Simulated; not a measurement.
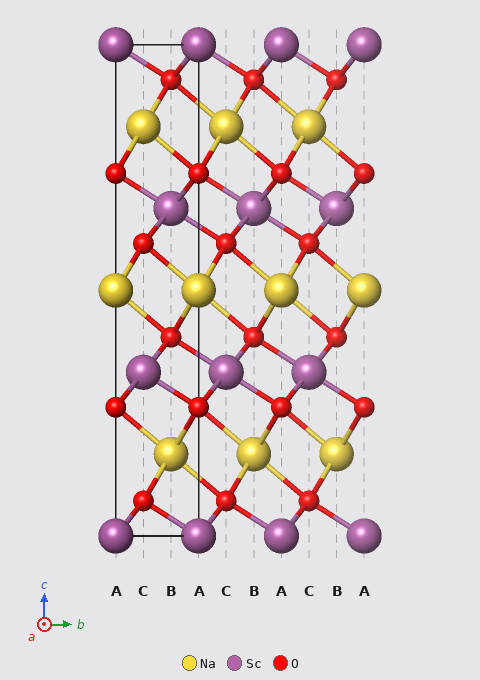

The picture looks along a close-packed row of the hexagonal mesh; c points upwards. The dashed lines mark the three columns A (0, 0), B (1/3, 2/3) and C (2/3, 1/3). The sequence starts with the first layer at or above the cell's origin.

NaScO₂ (space group R-3m, No. 166): a calculation's input that goes back to an entry of the Crystallography Open Database (an earlier step may have relaxed or displaced it).

Q: List the layers of one repeat.

A: Sc(A) – O(C) – Na(B) – O(A) – Sc(C) – O(B) – Na(A) – O(C) – Sc(B) – O(A) – Na(C) – O(B) (twelve layers in 16.27 Å).

Q: How are the O layers alone stacked?

A: O layers alone: CABCAB, the cubic close-packed type.

Q: Which positions between or in the O layers do the other atoms fill?

A: Na: three octahedral sites; Sc: three octahedral sites, counted in one hexagonal cell.

Q: What short polytype symbol fits?

A: Polytype symbol O3, Delmas's symbol (site of Na and number of slabs in the repeat).

Heights of the layers:

| layer | atoms (column) | height (Å) | to next (Å) |
| --- | --- | --- | --- |
| 1 | Sc(A) | 0.00 | 1.16 |
| 2 | O(C) | 1.16 | 1.55 |
| 3 | Na(B) | 2.71 | 1.55 |
| 4 | O(A) | 4.26 | 1.16 |
| 5 | Sc(C) | 5.42 | 1.16 |
| 6 | O(B) | 6.58 | 1.55 |
| 7 | Na(A) | 8.13 | 1.55 |
| 8 | O(C) | 9.69 | 1.16 |
| 9 | Sc(B) | 10.85 | 1.16 |
| 10 | O(A) | 12.01 | 1.55 |
| 11 | Na(C) | 13.56 | 1.55 |
| 12 | O(B) | 15.11 | 1.16 |

Time and hardware: the PBEsol single point behind this (4 atoms in its input) took 3 s (wall time) on one thread (processor not recorded). The command was `dft run input.yaml --threads 1 --pin off --max-ram 1228MiB --backend cpu --events-out ev --progress --plain --runs-dir out`. The program was a development build.
